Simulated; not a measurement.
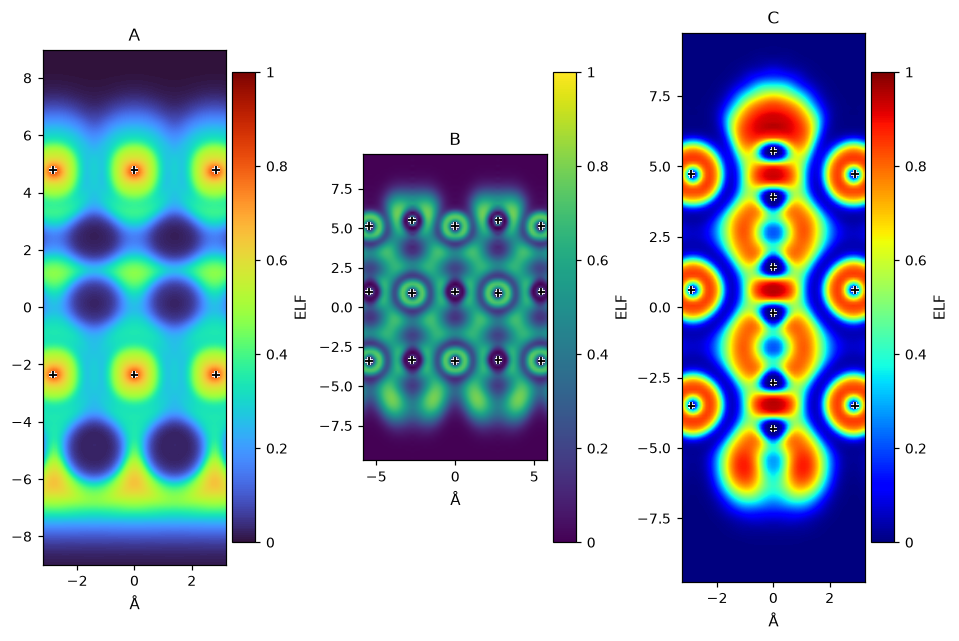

The electron localisation function of 3 systems, each on a plane through atoms (crosses mark nuclei in the plane).

All numbers below come from an electronic-structure code, DFT PBE, scalar-relativistic, plane waves, PAW.

System 1: TaAl3 (slab), the (110) plane of the calculation cell, a cut from vacuum to vacuum. 

```
CELL_PARAMETERS angstrom
3.85917 0.00000 0.00000
0.00000 3.85917 0.00000
0.00000 0.00000 25.70616
ATOMIC_POSITIONS crystal
Al 0.50000 0.00000 0.29110
Al 0.00000 0.50000 0.29110
Ta 0.00000 0.00000 0.37179
Al 0.50000 0.50000 0.37421
Al 0.00000 0.50000 0.45768
Al 0.50000 0.00000 0.45768
Ta 0.50000 0.50000 0.53910
Al 0.00000 0.00000 0.54336
Al 0.50000 0.00000 0.62543
Al 0.00000 0.50000 0.62543
Ta 0.00000 0.00000 0.70437
Al 0.50000 0.50000 0.71875
```

System 2: GdB6 (slab), the (110) plane of the calculation cell, a cut from vacuum to vacuum. Built by placing these elements on a known structure type; not relaxed (largest force 1.5 eV/Å); spin-polarised.

```xyz
21
Lattice="4.1132 0.0000 0.0000 0.0000 4.1132 0.0000 0.0000 0.0000 26.1023" Properties=species:S:1:pos:R:3 pbc="T T T"
B     2.0566    3.2938    7.5000
B     2.0566    0.8194    7.5000
B     3.2938    2.0566    7.5000
B     0.8194    2.0566    7.5000
B     2.0566    2.0566    8.7372
Gd    0.0000    0.0000    9.5566
B     2.0566    2.0566   10.3759
B     2.0566    3.2938   11.6132
B     2.0566    0.8194   11.6132
B     3.2938    2.0566   11.6132
B     0.8194    2.0566   11.6132
B     2.0566    2.0566   12.8504
Gd    0.0000    0.0000   13.6698
B     2.0566    2.0566   14.4891
B     2.0566    3.2938   15.7264
B     2.0566    0.8194   15.7264
B     3.2938    2.0566   15.7264
B     0.8194    2.0566   15.7264
B     2.0566    2.0566   16.9637
Gd    0.0000    0.0000   17.7830
B     2.0566    2.0566   18.6024
```

System 3: Na2Au (slab), the (010) plane of the calculation cell, a cut from vacuum to vacuum. 

```xyz
18
Lattice="5.7049 0.0000 0.0000 0.0000 7.3627 0.0000 0.0000 0.0000 24.7733" Properties=species:S:1:pos:R:3 pbc="T T T"
Na    2.8525    4.8037    7.4535
Na    0.0000    2.5591    7.4535
Na    2.8525    1.2536    8.7435
Na    0.0000    6.1091    8.7435
Au    4.2787    3.6814    9.8845
Au    1.4262    3.6814    9.8845
Na    0.0000    1.2831   11.2176
Na    2.8525    6.0796   11.2176
Na    0.0000    4.9628   12.3411
Na    2.8525    2.3999   12.3411
Au    1.4262    0.0000   13.6543
Au    4.2787    0.0000   13.6543
Na    2.8525    4.9564   14.8085
Na    0.0000    2.4063   14.8085
Na    2.8525    1.2125   16.1579
Na    0.0000    6.1502   16.1579
Au    4.2787    3.6814   17.0222
Au    1.4262    3.6814   17.0222
```

Question: Which map belongs to which system?

Answer: Panel A is system 3, Na2Au: the plane holds Au. Au–Au (2.85 Å): the ELF is about 0.30 at the midpoint: no localised pair shows between them. Panel B is system 1, TaAl3: the plane holds Ta and Al. Ta–Al (2.73 Å): the ELF is about 0.40 at the midpoint. Panel C is system 2, GdB6: the plane holds B and Gd. B–B (1.64 Å): the ELF peaks at about 0.95 between the atoms.

Wall time of the runs: PBE single point (2 runs, 12 to 21 atoms), 89 s to 1.9 min each on 2 to 4 threads; PBE relaxation (18 atoms), 5 min on 4 threads. They ran on Arm Neoverse V1 or Arm Neoverse V2. Launch command of the longest: `dft run input.yaml --threads 4 --pin off --max-ram 10240MiB --backend cpu --events-out ev --progress --plain --runs-dir out`. Each time covers all that its run computed. The hosts were shared with other jobs. The program was a development build.
